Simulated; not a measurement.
## Mending a single-point calculation on MoTe2

System: MoTe2 (P1, 3 atoms in the cell).
Method of run A: DFT, LDA, plane waves, PAW, no spin polarisation.

The structure derives from a Materials Project entry. Some settings of this run were made unusual or wrong on purpose. Text and figures count atoms from 1; the logs count them from 0 in places.

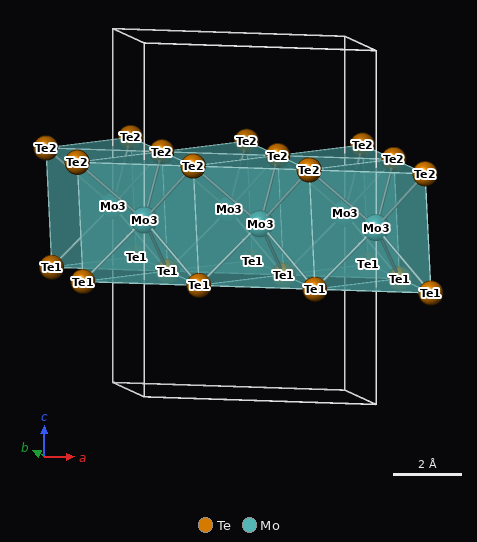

Figure 1. The structure as given in the input (polyhedral view of the 2 × 1 repeat of the cell, with the vacuum cut short, seen slightly off an axis; polyhedra are completed across the faces of the cell; atoms are numbered from 1 in the order of the input). An atom can appear more than once, as a periodic image.

The input, run A:
```yaml
crystal:
  lattice:
    - [3.560232814, 0.0, 0.0]
    - [-1.780116407, 3.0832520603, 0.0]
    - [0.0, 0.0, 17.52405782]
  atoms:
    - { symbol: Te, position: [0.3959896331, 0.7125342615, 0.89785545] }
    - { symbol: Te, position: [0.3333333333, 0.6666666667, 0.10214455] }
    - { symbol: Mo, position: [0.0, 0.0, 0.0] }
basis:
  ecutwfc: 420
kpoints:
  mp_grid: { grid: [1, 1, 1] }
hamiltonian:
  xc: lda
scf:
  occupations: { method: gaussian, width: 0.05 }
  max_iter: 80
output:
  forces: true
  eigenvalues: true
  stress: true
```

Command:
```bash
dft run input.yaml --threads 2 --pin off --max-ram 5120MiB --backend cpu --events-out ev --progress --plain --runs-dir out
```

Hardware: 2 threads of Arm Neoverse V2, 24 GiB of memory available, shared host.

Output, shortened to warnings, some set-up lines, iterations and results (run A):
```
Basis set: ecut = 420 eV, 3701 PW (Γ)
Symmetry: 1 space group operations
k-points: 1
Initial density: superposition of atomic densities (neutral atoms: chi_scale 0, normalization atom), corrected by the library's trained network
[...]
SCF iter   1: F=—  HF=-18492.811757 eV  |F-HF|=—  |Δ(HF+E_count)|=         —  Δρ=7.02e-2  dr2=3.01e1  ethr=1.77e-3  ⟨swp⟩=8.0  Hψ=122  notcnv=0
SCF iter   2: F=—  HF=-18496.567990 eV  |F-HF|=—  |Δ(HF+E_count)|=    3.76e0  Δρ=9.86e-2  dr2=7.25e1  ethr=1.77e-3  ⟨swp⟩=7.0  Hψ=117  notcnv=0  defer=1  recentre
SCF iter   3: F=—  HF=-18489.614571 eV  |F-HF|=—  |Δ(HF+E_count)|=    6.95e0  Δρ=1.70e-2  dr2=9.67e-1  ethr=1.77e-3  ⟨swp⟩=5.0  Hψ=80  notcnv=0  defer=1
SCF iter   4: F=—  HF=-18489.423411 eV  |F-HF|=—  |Δ(HF+E_count)|=   1.91e-1  Δρ=8.39e-3  dr2=3.02e-1  ethr=1.77e-3  ⟨swp⟩=2.0  Hψ=51  notcnv=0
SCF iter   5: F=—  HF=-18489.386977 eV  |F-HF|=—  |Δ(HF+E_count)|=   3.64e-2  Δρ=4.27e-3  dr2=1.52e-1  ethr=6.56e-4  ⟨swp⟩=3.0  Hψ=38  notcnv=0
SCF iter   6: F=—  HF=-18489.376792 eV  |F-HF|=—  |Δ(HF+E_count)|=   1.02e-2  Δρ=3.33e-3  dr2=7.75e-2  ethr=3.31e-4  ⟨swp⟩=3.0  Hψ=40  notcnv=0
SCF iter   7: F=—  HF=-18489.366082 eV  |F-HF|=—  |Δ(HF+E_count)|=   1.07e-2  Δρ=1.61e-3  dr2=8.24e-3  ethr=1.68e-4  ⟨swp⟩=2.0  Hψ=38  notcnv=0
SCF iter   8: F=—  HF=-18489.365067 eV  |F-HF|=—  |Δ(HF+E_count)|=   1.01e-3  Δρ=6.52e-4  dr2=3.28e-3  ethr=1.79e-5  ⟨swp⟩=2.0  Hψ=39  notcnv=0
SCF iter   9: F=—  HF=-18489.364993 eV  |F-HF|=—  |Δ(HF+E_count)|=   7.40e-5  Δρ=1.52e-4  dr2=1.69e-4  ethr=7.13e-6  ⟨swp⟩=2.0  Hψ=33  notcnv=0
SCF iter  10: F=—  HF=-18489.365004 eV  |F-HF|=—  |Δ(HF+E_count)|=   1.09e-5  Δρ=5.46e-5  dr2=2.32e-5  ethr=3.67e-7  ⟨swp⟩=2.0  Hψ=34  notcnv=0
SCF iter  11: F=—  HF=-18489.365004 eV  |F-HF|=—  |Δ(HF+E_count)|=   1.35e-7  Δρ=1.15e-5  dr2=7.59e-7  ethr=5.05e-8  ⟨swp⟩=2.0  Hψ=31  notcnv=0
SCF iter  12: F=-18489.365004 eV  HF=-18489.365004 eV  |F-HF|=4.66e-8  |Δ(HF+E_count)|=   7.57e-8  Δρ=3.25e-6  dr2=5.64e-8  ethr=2.17e-10  ⟨swp⟩=6.0  Hψ=145  notcnv=0
SCF 1 converged in 12 iterations: F = -18489.365004 eV  dr2 = 5.64e-8
SCF converged after 12 iterations
Free energy (F): -18489.365004 eV
Harris-Foulkes:  -18489.365004 eV  (|F-HF|=4.66e-8)
Internal energy: -18489.365004 eV  (E = F + TS)
E sigma→0 (E₀):  -18489.365004 eV
Fermi energy:    2.453573 eV
--- Per-component energies (eV) ---
  E_band       = -1080.488228
  E_kinetic    = 817.423632
  E_local      = -27265.301144  (includes V_loc(G=0)·N_el)
  E_nonlocal   = -455.424473
  E_hartree    = 13591.626514
  E_xc         = -428.647983
  E_vxc        = -436.936631  (∫ρ·V_xc dr)
  E_paw        = -12116.554605  (= ΣΔE_a)
  E_vpaw       = -923.528721  (= ΣTr[D̂ρ^β])
  E_aug_tail   = -0.000367  (compensation charges beyond the density's cutoff)
  E_ewald      = 7365.683284
  E_core_change = 1.830139  (= ΣΔE_core)
  E_smearing   = -0.000000  (= −TS)
  E_closure    = 0.000000  (closes the sum)
  Σ components = -18489.365004   (vs F -18489.365004, Δ=0.00e0)
--- Forces (eV/Å), atoms counted from 1 ---
  atom   1  Te    -1.48207757    -1.34084791     2.50004997
  atom   2  Te    -0.50417115    -0.54861519    -2.79847106
  atom   3  Mo     1.98627566     1.88949074     0.29842508
  max |Σ_I F_I| component: 2.76e-5 eV/Å
--- Stress (GPa, compression-positive) ---
        6.085928       0.359997       1.457828
        0.359997       5.416668       1.181041
        1.457827       1.181041      -7.899267
  P = ⅓ Tr σ = 1.2011 GPa (12.011 kbar)
```

Q: What went wrong, and how is the input to be mended?

A: The input was spoiled on purpose: one k-point for a small cell (`kpoints.mp_grid.grid`). One point cannot sample the zone of a small cell. The run converged all the same; its numbers are those of the faulty input and shouldn't be used. The mesh needn't hold the band edges, so the true gap of this method can differ.

A run of the same system that converges differs from this input as follows (lines with − go, lines with + come):
```diff
-  mp_grid: { grid: [1, 1, 1] }
+  mp_grid: { grid: [12, 12, 2] }
-  max_iter: 80
```

Output, shortened to warnings, some set-up lines, iterations and results (run B):
```
Basis set: ecut = 420 eV, 3701 PW (Γ)
Symmetry: 1 space group operations
k-points: 148 of 288 (time reversal used)
Initial density: superposition of atomic densities (neutral atoms: chi_scale 0, normalization atom), corrected by the library's trained network
[...]
SCF iter   1: F=—  HF=-18497.770606 eV  |F-HF|=—  |Δ(HF+E_count)|=         —  Δρ=4.54e-3  dr2=1.86e-2  ethr=1.77e-3  ⟨swp⟩=9.8  Hψ=21524  notcnv=0
SCF iter   2: F=—  HF=-18497.769119 eV  |F-HF|=—  |Δ(HF+E_count)|=   1.49e-3  Δρ=2.39e-3  dr2=9.66e-3  ethr=4.04e-5  ⟨swp⟩=2.1  Hψ=6996  notcnv=0  defer=82
SCF iter   3: F=—  HF=-18497.769992 eV  |F-HF|=—  |Δ(HF+E_count)|=   8.73e-4  Δρ=1.68e-3  dr2=1.19e-2  ethr=2.10e-5  ⟨swp⟩=2.0  Hψ=5619  notcnv=0
SCF iter   4: F=—  HF=-18497.768899 eV  |F-HF|=—  |Δ(HF+E_count)|=   1.09e-3  Δρ=2.18e-4  dr2=1.68e-4  ethr=2.10e-5  ⟨swp⟩=2.0  Hψ=4444  notcnv=0
SCF iter   5: F=—  HF=-18497.768914 eV  |F-HF|=—  |Δ(HF+E_count)|=   1.52e-5  Δρ=1.09e-4  dr2=1.33e-4  ethr=3.65e-7  ⟨swp⟩=2.4  Hψ=5389  notcnv=0
SCF iter   6: F=—  HF=-18497.768908 eV  |F-HF|=—  |Δ(HF+E_count)|=   6.11e-6  Δρ=3.81e-5  dr2=5.17e-6  ethr=2.89e-7  ⟨swp⟩=2.0  Hψ=4419  notcnv=0
SCF iter   7: F=—  HF=-18497.768937 eV  |F-HF|=—  |Δ(HF+E_count)|=   2.98e-5  Δρ=1.57e-5  dr2=9.25e-7  ethr=1.12e-8  ⟨swp⟩=2.3  Hψ=5650  notcnv=0
SCF iter   8: F=-18497.768938 eV  HF=-18497.768938 eV  |F-HF|=5.08e-8  |Δ(HF+E_count)|=   5.46e-7  Δρ=4.47e-6  dr2=7.55e-8  ethr=2.17e-10  ⟨swp⟩=5.2  Hψ=18292  notcnv=0
SCF 1 converged in 8 iterations: F = -18497.768938 eV  dr2 = 7.55e-8
SCF converged after 8 iterations
Free energy (F): -18497.768938 eV
Harris-Foulkes:  -18497.768938 eV  (|F-HF|=5.08e-8)
Internal energy: -18497.768938 eV  (E = F + TS)
E sigma→0 (E₀):  -18497.768938 eV
Fermi energy:    2.038898 eV
--- Per-component energies (eV) ---
  E_band       = -1062.908677
  E_kinetic    = 806.136382
  E_local      = -27284.700347  (includes V_loc(G=0)·N_el)
  E_nonlocal   = -460.233681
  E_hartree    = 13614.152944
  E_xc         = -430.078119
  E_vxc        = -438.356261  (∫ρ·V_xc dr)
  E_paw        = -12110.559176  (= ΣΔE_a)
  E_vpaw       = -914.030565  (= ΣTr[D̂ρ^β])
  E_aug_tail   = -0.000365  (compensation charges beyond the density's cutoff)
  E_ewald      = 7365.683284
  E_core_change = 1.830139  (= ΣΔE_core)
  E_smearing   = -0.000000  (= −TS)
  E_closure    = -0.000000  (closes the sum)
  Σ components = -18497.768938   (vs F -18497.768938, Δ=0.00e0)
--- Forces (eV/Å), atoms counted from 1 ---
  atom   1  Te    -1.07487828    -0.90383805     0.09147837
  atom   2  Te    -0.01773633    -0.04372329    -0.41127821
  atom   3  Mo     1.09261114     0.94756053     0.31981124
  max |Σ_I F_I| component: 1.14e-5 eV/Å
--- Stress (GPa, compression-positive) ---
       -1.543448       0.352053       1.576060
        0.352053      -2.265718       1.282319
        1.576060       1.282319      -0.750024
  P = ⅓ Tr σ = -1.5197 GPa (-15.197 kbar)
```

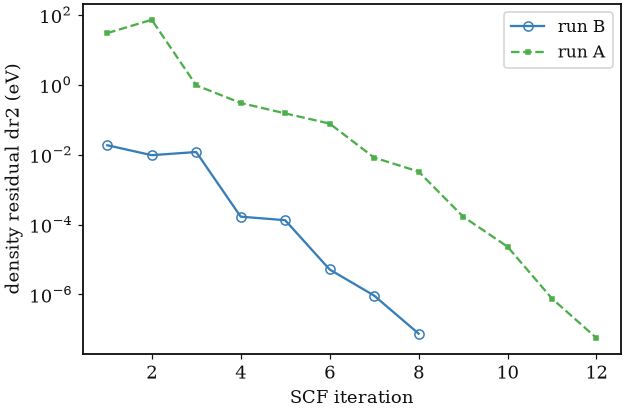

Figure 2. Convergence of the two runs: density residual dr2 against the SCF iteration. Run B takes 8 iterations in all, and run A takes 12.

The two runs side by side:

| quantity | run A | run B |
| --- | --- | --- |
| outcome | converged | converged |
| free energy per atom (eV) | −6163.1217 | −6165.9230 |
| gap on the mesh (eV) | 1.97 | 1.03 |
| pressure (GPa) | 1.20 | −1.52 |
| largest force (eV/Å) | 3.201 | 1.481 |
| SCF iterations | 12 | 8 |
| irreducible k-points | 1 | 148 |
| plane waves at Γ | 3701 | 3701 |
| wall time (shared host) | 0.57 s | 22 s |

The free energy of run B is 2801.3 meV per atom lower, which comes mainly from the change of mesh; a solver setting shouldn't move a converged energy. The gap on the mesh goes from 1.97 to 1.03 eV. The pressure goes from 1.20 to −1.52 GPa. The largest force goes from 3.201 to 1.481 eV/Å. The SCF takes 8 iterations against 12. The irreducible k-points go from 1 to 148.
